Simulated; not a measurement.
# CoO: what the fields show

The calculation's input:

```
crystal:
  lattice:
    - [-1.4929204356, 1.50800044, 2.10725036]
    - [1.4929204356, -1.50800044, 2.10725036]
    - [1.4929204356, 1.50800044, -2.10725036]
  atoms:
    - { symbol: Co, position: [0.0, 0.0, 0.0], spin: 2.0 }
    - { symbol: O, position: [0.5, 0.5, 0.0] }
hamiltonian:
  xc: pbe
  pseudopotentials: { kind: paw }
magnetization:
  spin_polarized: true
kpoints:
  mp_grid: { grid: [9, 9, 9] }
scf:
  occupations: { method: fermi_dirac, width: 0.05 }
output:
  forces: true
  stress: true
  eigenvalues: true
  write_density: true
  write_potential: true
  elf: true
  volumetric_format: npy
relax:
  f_tol: 0.01
  max_steps: 40
```

Command:

```sh
dft run input.yaml --threads 2 --pin off --max-ram 5632MiB --backend cpu --events-out ev --progress --plain --runs-dir out
```

Below, planes, directions and counts refer to the conventional cell (a = 2.99 Å, b = 3.02 Å, c = 4.21 Å, α = 90.00°, β = 90.00°, γ = 90.00°).

Space group Immm; spin-polarised.

All numbers below come from Kohn-Sham DFT of a periodic cell, PBE, built-in PAW.

In a PAW calculation such maps are meaningful between the atoms, not at the nuclei.

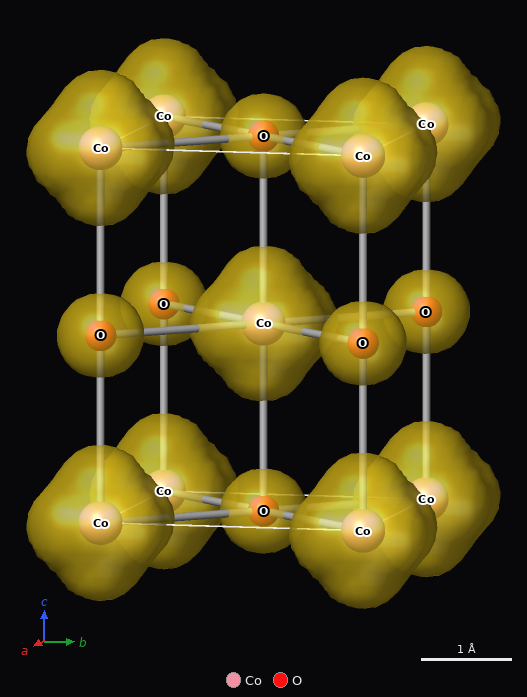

Figure 1. Isosurfaces of the spin density (up minus down) at +0.2 (yellow) and −0.2 e/Å³ (cyan), seen slightly off an axis. Sticks mark near contacts.

### Where is the spin, and how is it ordered?

The largest spin moments sit on Co: +2.4 μB (×2) in one cell of 4 atoms, with smaller moments on other sites: O (up to +0.30 μB): parallel main moments, as the calculation's own cell holds one site of this kind. The cell of the calculation (2 atoms) carries 2.8 μB of net spin moment. Only one sign reaches the isovalue.

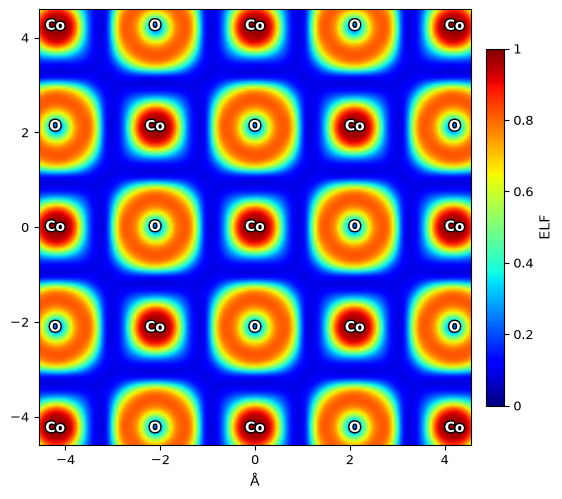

Figure 2. ELF on the (11̄0) plane of the conventional cell.

### Describe what can be read from this map.

- The section cuts through Co and O sites.
- Co–O (2.11 Å): the ELF peaks at about 0.80 in the valence shell of O, 0.6 Å from its nucleus, and is about 0.15 at the midpoint; no localised pair shows between them.
- The features right at Co lie inside the PAW spheres, where the map follows smoothed inner orbitals and isn't to be read closely.

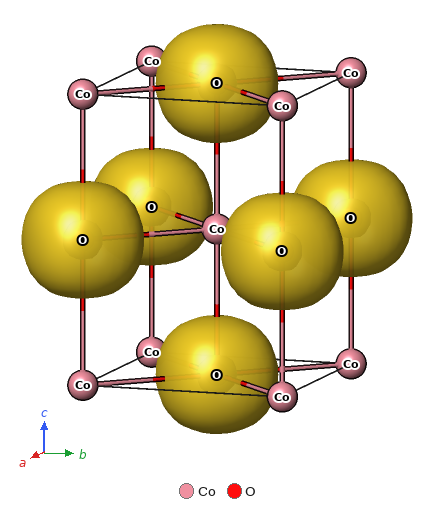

Figure 3. Isosurface of the electron localisation function at 0.6 (yellow), seen slightly off an axis. Only the valence region is drawn (cores and ρ < 0.01 e/Å³ removed). Sticks mark near contacts.

### What do the ELF domains correspond to?

The ELF exceeds this value in two regions wrapped around O (the valence shell of each), counted in one cell of 4 atoms. Any copies at cell faces, edges or corners count once.

### Metal or insulator at this level of theory?

It has no gap at the Fermi level in this calculation; for some compounds with open d or f shells that is a failure of the functional, or of the magnetic order tried, and not a property.

Cost: the PBE relaxation behind this (2 atoms in its input) took 4.5 s on 2 threads of Arm Neoverse V2, with a peak memory of 0.35 GiB. The host was shared with other jobs. The program was a development build.
